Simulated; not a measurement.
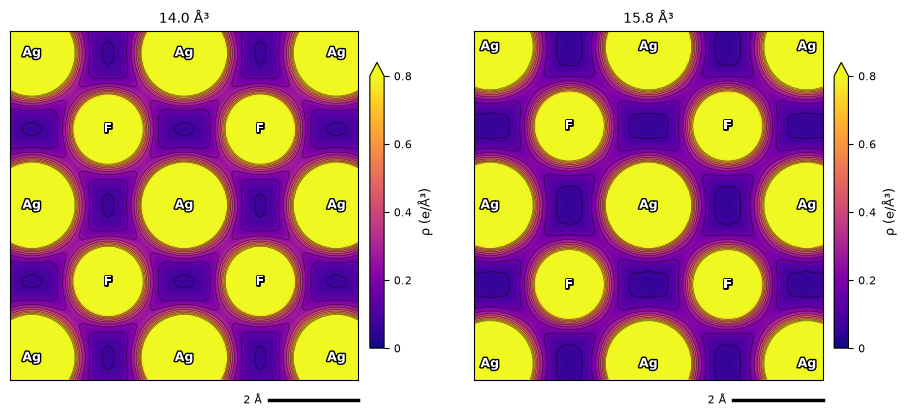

AgF. The valence charge density (pseudo) of cells scaled evenly to different volumes (given per atom above each panel), on the (011) plane of each (indices in the axes of the cell below), at one length scale and on one colour scale.

These are results of DFT, PBE, PAW with the program's default frozen-core files, scalar-relativistic, not measurements.

In a PAW calculation such maps are meaningful between the atoms, not at the nuclei.

The largest cell:

```xyz
2
Lattice="0.0000 2.5082 2.5082 2.5082 0.0000 2.5082 2.5082 2.5082 0.0000" Properties=species:S:1:pos:R:3 pbc="T T T"
Ag    0.0000    0.0000    0.0000
F     2.5082    2.5082    2.5082
```

| volume (Å³/atom) | Ag–F contact in the plane (Å) | ρ at its midpoint (e/Å³) | pressure (GPa) | 
| --- | --- | --- | --- |
| 14.00 | 2.410 | 0.289 | 9.9 | 
| 14.89 | 2.460 | ? | ? | 
| 15.78 | 2.508 | 0.230 | 0.2 | 

Q: Estimate the missing row, and compare with the calculation.

A: Over the known rows ln ρ falls by 2.33 per Å of Ag–F distance (the line through the two), which gives 0.257 e/Å³ at 2.460 Å; the calculation gives 0.257 e/Å³. For the pressure, a straight line in volume between the neighbouring rows gives 5.0 GPa; the calculation gives 4.2, lower because pressure rises ever faster on compression.

Cost: 3 timed runs behind this (inputs of 2 atoms) needed 3.8 to 17 s of wall time each, on one thread of Intel Xeon Platinum 8259CL (Skylake/Cascade Lake). Launch command: `dft run input.yaml --threads 1 --pin off --max-ram 2048MiB --backend cpu --events-out ev --progress --plain --runs-dir out`. The hosts were shared with other jobs. The program was a development build.
